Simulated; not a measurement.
System: bcc V, space group Im-3m (No. 229), 1 atom in the primitive cell. The cell is scaled at fixed shape and fractional positions; at the middle volume, cubic a = 3.049 Å. Computed with an electronic-structure code: PBEsol with D4 dispersion, built-in PAW, collinear spin, ferromagnetic start that ends with little or no moment, no spin-orbit coupling, 12×12×12 k mesh, 420 eV cutoff, Fermi-Dirac smearing of 0.05 eV.

It is a metal. At 14.17 Å³/atom some levels near the Fermi level are N single above at +1.47 eV, Γ triple above at +0.41 eV, N single below at −1.03 eV and Γ band bottom at −6.48 eV (named by k point, degeneracy and side).

**How does each level move against the Fermi level from 13.06 Å³/atom to 14.72 Å³/atom?**

N single above goes from +1.76 to +1.36 eV, Γ triple above stays near +0.41 eV, N single below goes from −1.19 to −0.97 eV and Γ band bottom goes from −6.66 to −6.39 eV. The Fermi level lies 6.66 eV above the band bottom at the smallest volume and 6.39 eV at the largest, a power law of about V^−0.34.

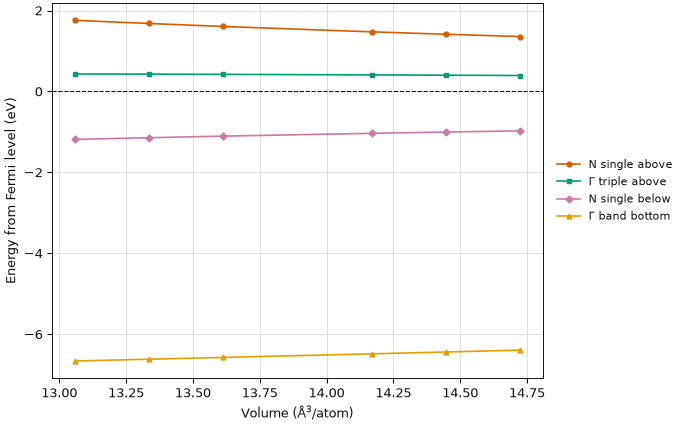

Levels at named k points against volume, from the Fermi level of each run. Each is named by its point, its degeneracy (spin aside) and its side of the Fermi level at the middle volume, where it is the nearest level on that side; the band bottom is the lowest valence level above the core-like shells.

```
       volume  N single above (eV)  Γ triple above (eV)  N single below (eV)  Γ band bottom (eV)
13.06 Å³/atom                 1.76                 0.43                −1.19               −6.66
13.34 Å³/atom                 1.68                 0.43                −1.14               −6.62
13.61 Å³/atom                 1.61                 0.42                −1.10               −6.57
14.17 Å³/atom                 1.47                 0.41                −1.03               −6.48
14.45 Å³/atom                 1.41                 0.40                −1.00               −6.44
14.72 Å³/atom                 1.36                 0.39                −0.97               −6.39
```

The PAW data sets were made with another functional. The Fermi level is that of this mesh and smearing. The pressure runs from −4 to −21 GPa along the series.

Run times: 6 timed runs behind this (PBEsol+D4 single point) needed 3 to 3.9 s of wall time each (median 3.4 s), on 2 threads of Arm Neoverse N1. Launch command: `dft run input.yaml --threads 2 --pin off --max-ram 5120MiB --backend cpu --events-out ev --progress --plain --runs-dir out`. The hosts were shared with other jobs. The program was a development build.
